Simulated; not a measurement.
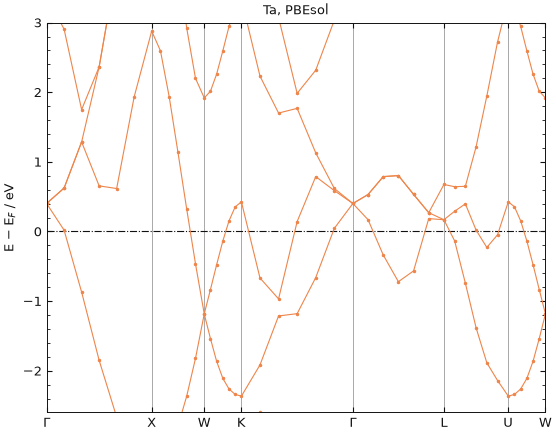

Band structure. Energies are counted from the Fermi level. The path runs straight from each named point to the next. The path has few k points, so lines between them are rough.

Q: Which Bravais lattice do the labels of the path belong to?

A: A face-centred cubic lattice: the path Γ–X–W–K–Γ–L–U–W runs through the special points of its Brillouin zone.

System: fcc Ta, space group Fm-3m (No. 225), 1 atom in the primitive cell.

```cif
data_structure
_symmetry_space_group_name_H-M 'P 1'
_symmetry_Int_Tables_number 1
_cell_length_a 2.9840
_cell_length_b 2.9840
_cell_length_c 2.9840
_cell_angle_alpha 60.000
_cell_angle_beta 60.000
_cell_angle_gamma 60.000
_cell_volume 18.79
loop_
_atom_site_label
_atom_site_type_symbol
_atom_site_fract_x
_atom_site_fract_y
_atom_site_fract_z
_atom_site_occupancy
Ta1 Ta 0.00000 0.00000 0.00000 1
```

Level of theory: PBEsol, all-electron LAPW, no spin polarisation, no spin-orbit coupling, 11×11×11 k mesh, Fermi-Dirac smearing of 0.05 eV.

Q: Does this material conduct, going by its bands?

A: A metal: bands cross the Fermi level along this path.

Q: Which levels at U lie nearest to the Fermi level?

A: At U the nearest levels lie 2.36 eV below and 0.43 eV above the Fermi level.

Spin-orbit coupling is left out, which matters for Ta. The cell is at −6 GPa in this functional. This isn't the form of Ta at room conditions, which is bcc. Bands are joined in order of energy, so crossings between the computed points show as kinks or gaps.

Time and hardware: the PBEsol band structure behind this took 9.9 s (wall time) on one thread of Arm Neoverse V1, with a peak memory of 0.26 GiB. Command: `dft run input.yaml --threads 1 --pin off --max-ram 3072MiB --backend cpu --events-out ev --progress --plain --runs-dir out`. The host was shared, and the program was a development build.
